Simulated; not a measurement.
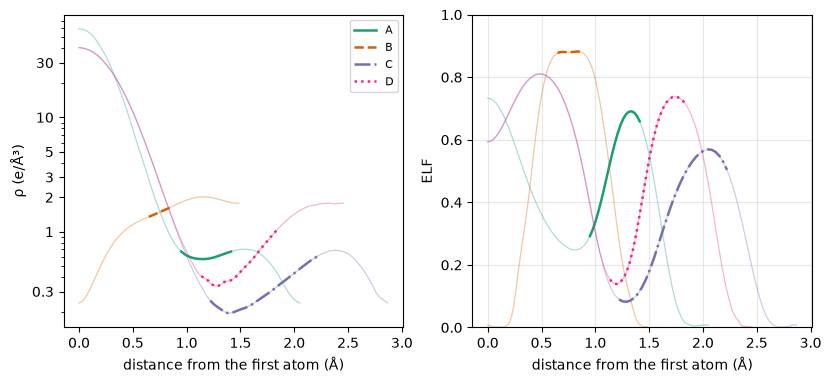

YbNi2B2C. Valence electron density and electron localisation function along straight lines between neighbouring atoms. Thin, pale parts lie inside the atomic spheres.

Space group I4/mmm; a structure from a database of computed crystals, not necessarily the ambient phase; computed without spin polarisation; no Hubbard U on the f states and no spin–orbit coupling.

Theory: DFT PBEsol, scalar-relativistic, plane waves, PAW.

Core electrons are frozen (PAW), and the valence fields are smoothed inside the atomic spheres.

Q: Which curve belongs to which contact (B–C, Ni–B, Yb–B and Yb–C)? The first atom named is at distance zero.

A: Curve A: Ni–B (2.05 Å): the density is about 0.6 e/Å³ at the midpoint; the ELF peaks at about 0.70 in the valence shell of B, 0.7 Å from its nucleus, and is about 0.35 at the midpoint. Curve B: B–C (1.48 Å): the density is about 1.5 e/Å³ at the midpoint; the ELF peaks at about 0.90 between the atoms. Curve C: Yb–B (2.87 Å): ρ is about 0.2 e/Å³ halfway; the ELF peaks at about 0.55 in the valence shell of B, 0.8 Å from its nucleus, and drops to about 0.10 between the two atoms (no localised pair shows between them). Curve D: Yb–C (2.46 Å): the density is about 0.35 e/Å³ at the midpoint; the ELF peaks at about 0.75 in the valence shell of C, 0.7 Å from its nucleus, and drops to about 0.15 between the two atoms (no localised pair shows between them).

Timing: the PBEsol cell relaxation behind this (6 atoms in its input) took 69 s of wall time on 8 threads of Intel Xeon Platinum 8259CL (Skylake/Cascade Lake), with a peak memory of 0.88 GiB. Launch command: `dft run input.yaml --threads 8 --pin off --max-ram 14336MiB --backend cpu --events-out ev --progress --plain --runs-dir out`. The host was shared, so the time is rough. The program was a development build.
